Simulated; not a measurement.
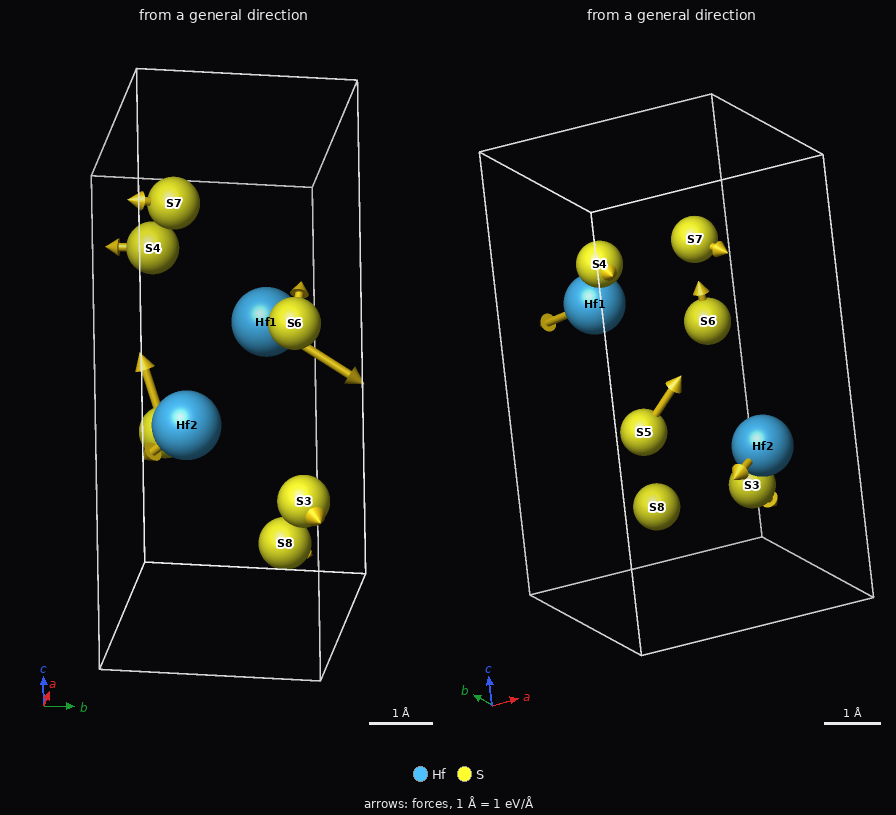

Structure drawing (spheres-only), viewed from two general directions. Thin lines show the simulation cell, with boundary atoms drawn in all their periodic places. The arrows are the computed forces on the atoms.

System: HfS₃. Computational set-up: unnamed code, DFT PBE+D3(BJ), scalar-relativistic, plane waves, PAW, wavefunction cutoff 420 eV, Brillouin-zone sampling on a 6×8×4 mesh, Gaussian smearing of 0.05 eV, no spin polarisation.

Are the forces small enough to call this converged?

Answer. No. The atoms still feel forces of up to about 1.3 eV/Å, far above a usual threshold of 0.01 to 0.03 eV/Å.

On which atom is the force largest?

Answer. Hf1, about 1.3 eV/Å.

Starting structure: a structure listed in the Materials Project. The cell was then strained or its atoms displaced on purpose. A calculation with the program used it as input.

Time and hardware: the PBE+D3(BJ) single point behind this (8 atoms in its input) needed 38 s on 2 threads of Intel Xeon Platinum 8375C (Ice Lake), with a peak memory of 0.83 GiB. The host was shared with other jobs. The program was a development build.
